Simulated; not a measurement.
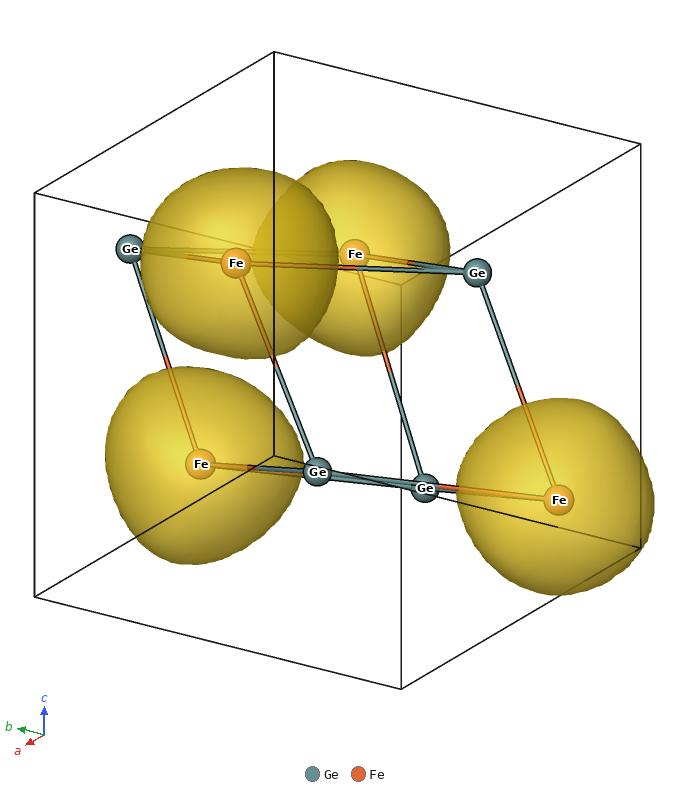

Figure. FeGe. Isosurface of the spin density (up minus down) at +0.1 e/Å³ (yellow), seen at an oblique angle. Sticks mark near contacts.

Space group P2₁3; not relaxed (largest force 1.6 eV/Å); computed pressure about 44 GPa in this cell; spin-polarised.

The calculation used an electronic-structure code, Kohn-Sham DFT of a periodic cell, PBEsol, built-in PAW.

Core electrons are frozen (PAW), and the valence fields are smoothed inside the atomic spheres.

**Which atoms carry the moments, and with what signs?**

The largest spin moments sit on Fe: +3.5 μB (×4) in one cell of 8 atoms, with smaller moments on other sites: Ge (up to +0.36 μB): parallel main moments (a ferromagnetic arrangement) in this solution. The cell of the calculation (8 atoms) carries 18.0 μB of net spin moment.

Time and hardware: the PBEsol single point behind this (8 atoms in its input) took 8.7 s on 4 threads of Arm Neoverse V2, with a peak memory of 0.54 GiB. The host was shared, and the program was a development build.
